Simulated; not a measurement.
System: TiAl, space group P4/mmm (No. 123).

Structure:
```yaml
crystal:
  lattice:
    - [2.83730, 0.00000, 0.00000]
    - [0.00000, 2.83730, 0.00000]
    - [0.00000, 0.00000, 4.05910]
  atoms:
    - { symbol: Ti, position: [0.00000, 0.00000, 0.00000] }
    - { symbol: Al, position: [0.50000, 0.50000, 0.50000] }
```

How it was computed, with an electronic-structure code: all-electron LAPW DFT, no spin polarisation; energies at scaled volumes of the given cell, shape and fractions fixed, counted from the fit's minimum, third-order Birch-Murnaghan fit. Level: PBE.

| setting | value |
| --- | --- |
| k mesh | 9×9×7 |
| occupations | Fermi–Dirac |
| smearing width | 0.05 eV |
| potentials | all electron LAPW, scalar relativistic |
| program settings | basis error eV/atom 0.0005 |

What does the calculation give for the energy and pressure against volume? The volume takes the values 15.36, 15.68, 16.01, 16.34, 16.67, 16.99, 17.32 Å³/atom.

A third-order Birch–Murnaghan fit gives V0 = 16.24 Å³/atom, B0 = 114 GPa and B′ = 4.0. The energy is 18.53 meV/atom at volume 15.36 Å³/atom and 22.93 meV/atom at 17.32 Å³/atom; the lowest computed point is at volume 16.34 Å³/atom (0.22 meV/atom), and no other minimum shows. The pressure falls from 7.06 GPa at volume 15.36 Å³/atom to −6.45 GPa at 17.32 Å³/atom, and changes sign near 16.24 Å³/atom.

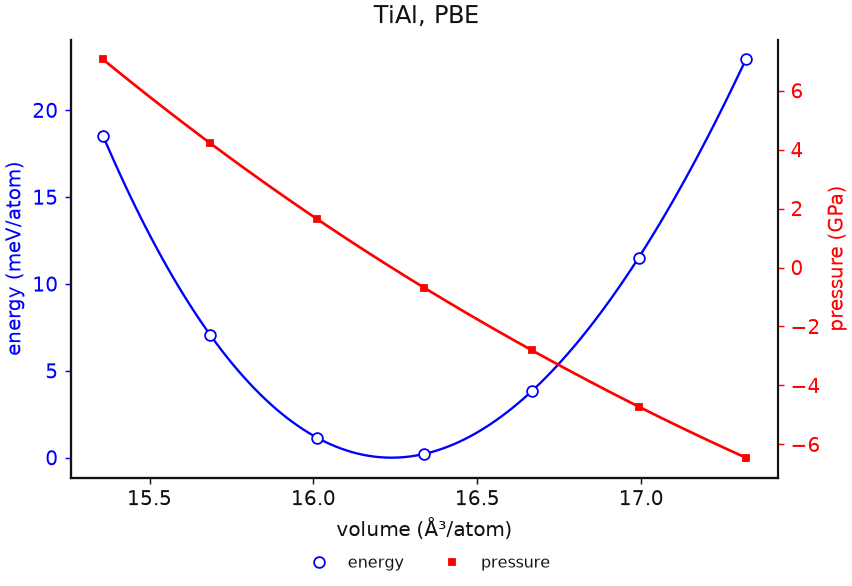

Limits of the calculation: the atomic fractions, and in a volume scan the shape, are frozen while scaling, which makes layered, chain and framework solids too stiff.

The PBE equation of state behind this (2 atoms in its input) needed 93 s of wall time on one thread of AMD EPYC 7R43 (Zen 3). The host was shared, so the time is rough. The program was a development build.
